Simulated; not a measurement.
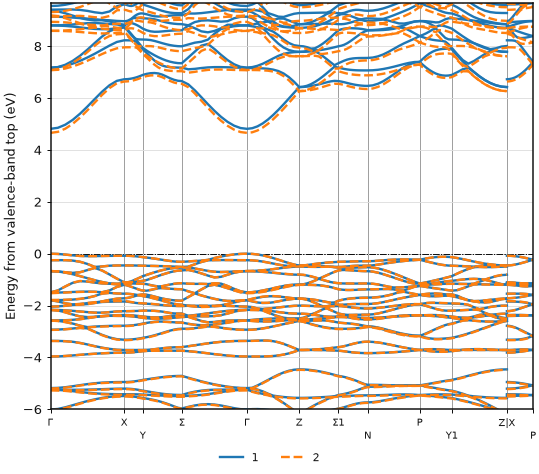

Band structures of SiO$_{2}$, space group I4_122, 12 atoms in the primitive cell (a = 5.676 Å, c = 11.320 Å (tetragonal axes)), by two methods on the same cell. Each is counted from its own valence-band top.

Which curve is which? The methods: LDA, PBEsol.

1 is PBEsol; 2 is LDA. PBEsol gives a gap of 4.82 eV along the path and LDA gives a gap of 4.66 eV along the path.

Settings. PBEsol: built-in PAW, no spin polarisation, no spin-orbit coupling, 7×7×7 k mesh, 420 eV cutoff, Fermi-Dirac smearing of 0.05 eV. LDA: built-in PAW, no spin polarisation, no spin-orbit coupling, 7×7×7 k mesh, 420 eV cutoff, Fermi-Dirac smearing of 0.05 eV.

In reduced coordinates of the cell that was run, X is (0, 0, 0.5), Y is (−0.126, 0.126, 0.5), Σ is (−0.313, 0.313, 0.313), Z is (0.5, 0.5, −0.5), Σ1 is (0.313, 0.687, −0.313), N is (0, 0.5, 0), P is (0.25, 0.25, 0.25) and Y1 is (0.5, 0.5, −0.126). Bands are joined in order of energy. The cell is at −2 GPa in PBEsol and −6 GPa in LDA. The PAW data sets were made with another functional. LDA, GGA and most meta-GGA functionals understate gaps. The usual form of SiO2 is α-quartz.

Wall times with 12 atoms in the input: PBEsol band structure, 50 s; LDA band structure, 57 s. They ran on 4 threads of Arm Neoverse V2. The times give a sense of scale, and aren't a controlled comparison. The hosts were shared, so the times are rough. The program was a development build.
